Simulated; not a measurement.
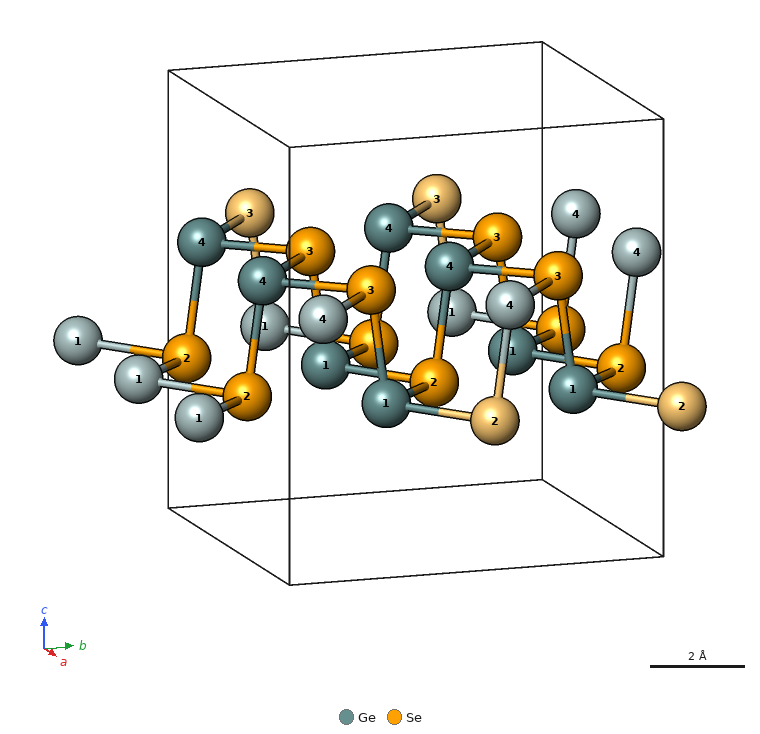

*The input geometry (ball-and-stick view of the 2 × 2 repeat of the cell, with the vacuum cut short, seen slightly off an axis; neighbours outside the cell are drawn fainter; atoms are numbered from 1 in the order of the input). An atom can appear more than once, as a periodic image.*

Near neighbours in the periodic cell (some may lie outside the picture): Ge has 3 Se at 2.54 to 2.66 Å; Se has 3 Ge at 2.54 to 2.66 Å.

# Band-structure calculation of GeSe (part 1 of 2)

System: GeSe (slab, 4 atoms in the cell).
Method: DFT HSE06+D3(BJ), scalar-relativistic, plane waves, PAW, no spin polarisation (unnamed code).

The structure derives from an entry of the Crystallography Open Database. Figures and captions count atoms from 1; the log counts them from 0 in places.

## Log
```
Warning: output.stress: scf.convergence.dr2_threshold = 1e-7 eV (the SCF's general default) is looser than the 4e-10 eV advised for a printed stress (1e-10 eV for each atom of the cell: 4). What an SCF threshold leaves in a stress goes as its square root, and in the free energy as the threshold itself, and one threshold admits the most on a small cell: of the crystals measured, under no hybrid functional and no lock of the moments, on runs that ended without the residual-converged pass, on stresses that held no estimate of that error, the worst erred by over 100 MPa in a component at 1e-7 eV an atom and by under 5 at 1e-10. Set scf.convergence.dr2_threshold to 4e-10 eV or tighter. The threshold is an SCF's pass mark: one that does not reach it within its budget of iterations ends unconverged, or closes short of it on a stop that the run arms, and scf.convergence.dr2_threshold's page says what that costs each kind of run
Warning: output.stress: scf.exx.energy_threshold = 1e-6 eV is looser than the 4e-8 eV advised for a stress under a hybrid functional (1e-8 eV for each atom of the cell: 4). Every SCF of the exchange loop can meet its threshold on dr2 while the loop round them stops early: no threshold on dr2 bounds what that leaves in the stress. Set scf.exx.energy_threshold to 4e-8 eV or tighter. The threshold is the loop's pass mark: a loop that does not reach it within its budget of cycles ends unconverged, and scf.exx.energy_threshold's page has the law
Engine: dft, x86_64-unknown-linux-gnu
Pseudopotentials: kind: paw
Pseudopotential: Ge, paw, valence charge 14, recommended cutoff 420 eV (normal), Ge.paw
Pseudopotential: Se, paw, valence charge 16, recommended cutoff 420 eV (normal), Se.paw
Functional definition: HSE06
  parameter a = 0.25
  parameter omega = 0.11/bohr
  exchange = pbe_x - a*pbe_x_sr(omega) + a*exact_x_sr(omega)
  correlation = pbe_c
Crystal: 4 atoms, lattice volume = 529.447 Å³
Basis set: ecut = 420 eV, 10319 PW (Γ), exchange–correlation on 54×60×432 points (8 copies of the dense FFT grid, shifted against one another)
Bands: 36, of which v1, the nominal top of the filled ones, is band 30 counted from 1 (29 counted from 0)
Symmetry: 4 space group operations
Space group: Pmn21 (ITA 31), of the structure as read, at distance tolerance 8.1e-5 Å
k-points: 16 of 36 (time reversal used)
Non-local potential: Ge, projectors of the file, l = 0: 2, l = 1: 2, l = 2: 3, l = 3: 1
Non-local potential: Se, projectors of the file, l = 0: 2, l = 1: 2, l = 2: 3, l = 3: 1
PAW form: soft (Blöchl's): semilocal exchange-correlation on the pseudo side does not see the compensation charge
PAW frozen core: Ge, regenerated for the run's functional, and the local potential with it (the file was generated under x = pbe(κ = 0.804, μ = 0.2195149727645171), c = pbe(β = 0.06672455060314922))
PAW frozen core: Se, regenerated for the run's functional, and the local potential with it (the file was generated under x = pbe(κ = 0.804, μ = 0.2195149727645171), c = pbe(β = 0.06672455060314922))
PAW one-centre angular grid: Ge, 590 points (default); XC on 64 Gauss nodes
PAW one-centre angular grid: Se, 590 points (default); XC on 64 Gauss nodes
Initial density: superposition of atomic densities (neutral atoms: chi_scale 0, normalization atom), corrected by the library's trained network
Initial wavefunctions: pseudopotential atomic-orbital guess
Functional: x = pbe(κ = 0.804, μ = 0.2195149727645171), c = pbe(β = 0.06672455060314922), warm-up for x = pbe(κ = 0.804, μ = 0.2195149727645171) + 0.25 (exact − pbe) at short range (hse, ω = 0.20786987370883472 Å⁻¹), c = pbe(β = 0.06672455060314922); HSE06 as pw.x's `hse` composes it (authors' and Libxc's form: `xc: wpbeh`)
SCF iter   1: F=—  HF=-19530.035081 eV  |F-HF|=—  |Δ(HF+E_count)|=         —  Δρ=9.89e-4  dr2=2.29e-2  ethr=1.77e-3  ⟨swp⟩=9.0  Hψ=2333  notcnv=1
preconditioner: auto → none  [insulator: Δε(μ)=1.547 eV  Ē_g=8.924 eV  σ=0.020 eV  W_gap=1.00  n_scr=62 (ndim 8)  ℏωp=7.2 eV  f_vac=0.788  D(μ)=0.00/eV (n_scr^D=0)]
SCF iter   2: F=—  HF=-19530.031368 eV  |F-HF|=—  |Δ(HF+E_count)|=   3.71e-3  Δρ=6.18e-4  dr2=5.48e-3  ethr=3.81e-5  ⟨swp⟩=6.8  Hψ=1676  notcnv=0  defer=10
iter 3 solved again at ethr=9.08e-7 eV; its pass at ethr=9.13e-6 eV (dr2=5.45e-4 eV) is discarded
SCF iter   3: F=—  HF=-19530.030459 eV  |F-HF|=—  |Δ(HF+E_count)|=   9.09e-4  Δρ=2.21e-4  dr2=5.55e-4  ethr=9.08e-7  ⟨swp⟩=2.2  Hψ=2601  notcnv=0  defer=3
SCF iter   4: F=-19530.030658 eV  HF=-19530.030612 eV  |F-HF|=4.61e-5  |Δ(HF+E_count)|=   1.53e-4  Δρ=8.71e-5  dr2=5.19e-5  ethr=9.08e-7  ⟨swp⟩=3.6  Hψ=1190  notcnv=0  defer=4
SCF 1 stopped early in 4 iterations: F = -19530.030658 eV  dr2 = 5.19e-5
  greatest PAW one-centre occupation: 1.000 electrons in one spin orbital (limit 2), on the Se atom at site 2 (counted from 0), in its partial waves of l = 2
Initial density: handed on by an earlier stage of this run
Initial wavefunctions: those handed on with the density
Functional: x = pbe(κ = 0.804, μ = 0.2195149727645171) + 0.25 (exact − pbe) at short range (hse, ω = 0.20786987370883472 Å⁻¹), c = pbe(β = 0.06672455060314922); HSE06 as pw.x's `hse` composes it (authors' and Libxc's form: `xc: wpbeh`)
Exchange kernel: α = 0.2500, screened, ω = 0.2079 Å⁻¹, Wigner–Seitz truncation, v(0) = 1046.8507 eV·Å³, q-mesh 6×6×1, nearest image of the exchange supercell L = 23.78 Å, pair-density grid 20×20×135, without the augmentation charges, whose exchange is taken in its separable form by FFT convolution over the k-point mesh (sized by the pseudopotential files, 27×30×216 at the most), smooth part of the exact exchange by density-matrix convolution
Frozen-core exchange: fock
SCF iter   1: F=—  HF=-19534.449905 eV  |F-HF|=—  |Δ(HF+E_count)|=         —  Δρ=3.68e-3  dr2=4.29e-2  ethr=8.65e-7  ⟨swp⟩=14.8  Hψ=3235  notcnv=2
preconditioner: auto → none  [insulator: Δε(μ)=2.052 eV  Ē_g=10.166 eV  σ=0.020 eV  W_gap=1.00  n_scr=62 (ndim 8)  ℏωp=7.2 eV  f_vac=0.791  D(μ)=0.00/eV (n_scr^D=0)]
SCF iter   2: F=—  HF=-19534.415713 eV  |F-HF|=—  |Δ(HF+E_count)|=   3.42e-2  Δρ=1.23e-3  dr2=8.35e-3  ethr=8.65e-7  ⟨swp⟩=4.2  Hψ=2203  notcnv=0  defer=1
SCF iter   3: F=—  HF=-19534.414719 eV  |F-HF|=—  |Δ(HF+E_count)|=   9.94e-4  Δρ=4.97e-4  dr2=2.49e-3  ethr=8.65e-7  ⟨swp⟩=4.2  Hψ=1514  notcnv=0
SCF iter   4: F=—  HF=-19534.430779 eV  |F-HF|=—  |Δ(HF+E_count)|=   1.61e-2  Δρ=4.79e-4  dr2=6.39e-4  ethr=8.65e-7  ⟨swp⟩=4.7  Hψ=1991  notcnv=0  defer=5
SCF iter   5: F=—  HF=-19534.430452 eV  |F-HF|=—  |Δ(HF+E_count)|=   3.26e-4  Δρ=5.11e-5  dr2=4.12e-5  ethr=8.65e-7  ⟨swp⟩=3.4  Hψ=1362  notcnv=0  defer=2
SCF iter   6: F=—  HF=-19534.430649 eV  |F-HF|=—  |Δ(HF+E_count)|=   1.97e-4  Δρ=5.18e-5  dr2=1.34e-5  ethr=1.54e-8  ⟨swp⟩=4.8  Hψ=1998  notcnv=0  defer=5
SCF iter   7: F=-19534.430645 eV  HF=-19534.430645 eV  |F-HF|=2.42e-7  |Δ(HF+E_count)|=   4.02e-6  Δρ=1.05e-5  dr2=1.92e-6  ethr=1.54e-8  ⟨swp⟩=3.0  Hψ=1350  notcnv=0
SCF 2 stopped early in 7 iterations: F = -19534.430645 eV  dr2 = 1.92e-6
  Residual-converged pass: ⟨swp⟩=5.0  Hψ=1829  notcnv=0  max |occ|·‖R‖ = 6.5e-6 eV (tolerance 6.7e-6 eV)  dr2=1.94e-6  dr2_onsite=8.59e-8  max |Δocc| = 0.0e0
hybrid outer 1: dexx = +1.816e-2 eV, tail = 1.62e-4 eV
Exchange kernel: α = 0.2500, screened, ω = 0.2079 Å⁻¹, Wigner–Seitz truncation, v(0) = 1046.8507 eV·Å³, q-mesh 6×6×1, nearest image of the exchange supercell L = 23.78 Å, pair-density grid 20×20×135, without the augmentation charges, whose exchange is taken in its separable form by FFT convolution over the k-point mesh (sized by the pseudopotential files, 27×30×216 at the most), smooth part of the exact exchange by density-matrix convolution
Frozen-core exchange: fock
SCF iter   1: F=—  HF=-19534.430877 eV  |F-HF|=—  |Δ(HF+E_count)|=         —  Δρ=2.76e-5  dr2=3.25e-6  ethr=1.35e-6  ⟨swp⟩=5.2  Hψ=1279  notcnv=0
preconditioner: auto → none  [insulator: Δε(μ)=2.037 eV  Ē_g=10.160 eV  σ=0.020 eV  W_gap=1.00  n_scr=62 (ndim 8)  ℏωp=7.2 eV  f_vac=0.791  D(μ)=0.00/eV (n_scr^D=0)]
SCF iter   2: F=—  HF=-19534.430879 eV  |F-HF|=—  |Δ(HF+E_count)|=   2.76e-6  Δρ=1.07e-5  dr2=1.05e-6  ethr=3.93e-9  ⟨swp⟩=4.0  Hψ=1998  notcnv=0
SCF iter   3: F=—  HF=-19534.430881 eV  |F-HF|=—  |Δ(HF+E_count)|=   1.46e-6  Δρ=8.08e-6  dr2=4.32e-7  ethr=6.89e-10  ⟨swp⟩=4.1  Hψ=1642  notcnv=0  defer=7
SCF iter   4: F=—  HF=-19534.430881 eV  |F-HF|=—  |Δ(HF+E_count)|=   3.47e-7  Δρ=2.91e-6  dr2=4.51e-8  ethr=6.75e-10  ⟨swp⟩=3.6  Hψ=1373  notcnv=0  defer=7
SCF iter   5: F=—  HF=-19534.430881 eV  |F-HF|=—  |Δ(HF+E_count)|=   2.70e-8  Δρ=1.21e-6  dr2=9.41e-9  ethr=7.24e-11  ⟨swp⟩=4.6  Hψ=1562  notcnv=0  defer=10
SCF iter   6: F=-19534.430881 eV  HF=-19534.430881 eV  |F-HF|=6.48e-10  |Δ(HF+E_count)|=   5.34e-9  Δρ=2.93e-7  dr2=5.30e-10  ethr=1.36e-11  ⟨swp⟩=3.8  Hψ=1608  notcnv=0  defer=9
SCF 3 converged in 6 iterations: F = -19534.430881 eV  dr2 = 5.30e-10
  Residual-converged pass: ⟨swp⟩=4.0  Hψ=1359  notcnv=0  max |occ|·‖R‖ = 6.2e-7 eV (tolerance 6.3e-7 eV)  dr2=5.18e-10  dr2_onsite=3.03e-10  max |Δocc| = 0.0e0
  greatest PAW one-centre occupation: 1.000 electrons in one spin orbital (limit 2), on the Se atom at site 1 (counted from 0), in its partial waves of l = 2
hybrid outer 2: dexx = +2.118e-6 eV, tail = 8.70e-8 eV, Δε = 2.47e-3 eV (about 1.03e-4 eV left of the loop's levels), ΔF = 9.64e-3 eV/Å (tail 1.77e-3)
Exchange kernel: α = 0.2500, screened, ω = 0.2079 Å⁻¹, Wigner–Seitz truncation, v(0) = 1046.8507 eV·Å³, q-mesh 6×6×1, nearest image of the exchange supercell L = 23.78 Å, pair-density grid 20×20×135, without the augmentation charges, whose exchange is taken in its separable form by FFT convolution over the k-point mesh (sized by the pseudopotential files, 27×30×216 at the most), smooth part of the exact exchange by density-matrix convolution
Frozen-core exchange: fock
SCF iter   1: F=—  HF=-19534.430881 eV  |F-HF|=—  |Δ(HF+E_count)|=         —  Δρ=1.01e-6  dr2=4.31e-9  ethr=7.25e-10  ⟨swp⟩=8.5  Hψ=1418  notcnv=0
preconditioner: auto → none  [insulator: Δε(μ)=2.037 eV  Ē_g=10.158 eV  σ=0.020 eV  W_gap=1.00  n_scr=62 (ndim 8)  ℏωp=7.2 eV  f_vac=0.791  D(μ)=0.00/eV (n_scr^D=0)]
SCF iter   2: F=-19534.430881 eV  HF=-19534.430881 eV  |F-HF|=1.38e-10  |Δ(HF+E_count)|=  9.53e-10  Δρ=4.21e-7  dr2=5.65e-10  ethr=6.88e-12  ⟨swp⟩=4.2  Hψ=1810  notcnv=0  defer=2
SCF 4 converged in 2 iterations: F = -19534.430881 eV  dr2 = 5.65e-10
  Residual-converged pass: ⟨swp⟩=3.1  Hψ=991  notcnv=0  max |occ|·‖R‖ = 1.3e-6 eV (tolerance 1.4e-6 eV)  dr2=5.68e-10  dr2_onsite=2.53e-10  max |Δocc| = 0.0e0
```

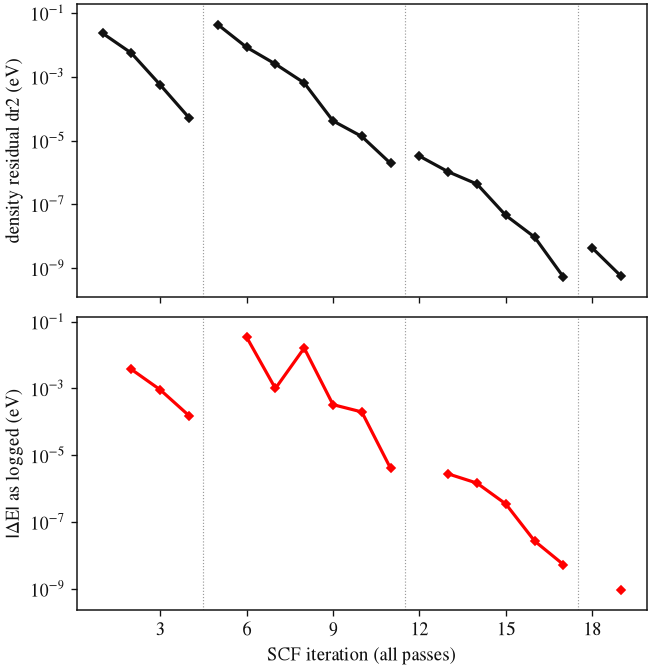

*Convergence of the self-consistent field: density residual dr2 and size of the energy change against the SCF iteration. The run starts with a semilocal functional; after that each stretch between dotted lines is one SCF of the hybrid functional between two exact rebuilds of the exchange operator by the outer loop. Early passes are stopped at a loose threshold.*

The passes take 4, 7, 6 and 2 iterations.

```
hybrid outer 3: dexx = +1.048e-9 eV, tail = 1.65e-9 eV, Δε = 9.07e-5 eV (about 2.36e-5 eV left of the loop's levels), ΔF = 1.86e-4 eV/Å (tail 2.10e-4)
NSCF: frozen V_eff on 16 k-points
hybrid SCF converged: 3 outer / 15 inner (+4 warm-up), last move |dexx| = 1.05e-9 eV, tail = 1.65e-9 eV
Stability not checked: this state was not tested for a lower state beside it, because the functional holds exact exchange (a hybrid, or Hartree-Fock), whose exchange loop this test does not read (fock_operator; see scf.lower_state_search)
Free energy (F): -19534.430881 eV
Frozen-core exchange: fock
Harris-Foulkes:  -19534.430881 eV  (|F-HF|=1.38e-10)
Internal energy: -19534.430881 eV  (E = F + TS)
E sigma→0 (E₀):  -19534.430881 eV
Fermi energy:    -3.923941 eV
```

The HSE06+D3(BJ) single point behind this (4 atoms in its input) took 15 min (wall time) on 2 threads of AMD EPYC 9R45 (Zen 5), with a peak memory of 3.7 GiB. The command was `dft run input.yaml --threads 2 --pin off --max-ram 5120MiB --backend cpu --events-out ev --progress --plain --runs-dir out`. The host was shared, and the unnamed code was a development build.
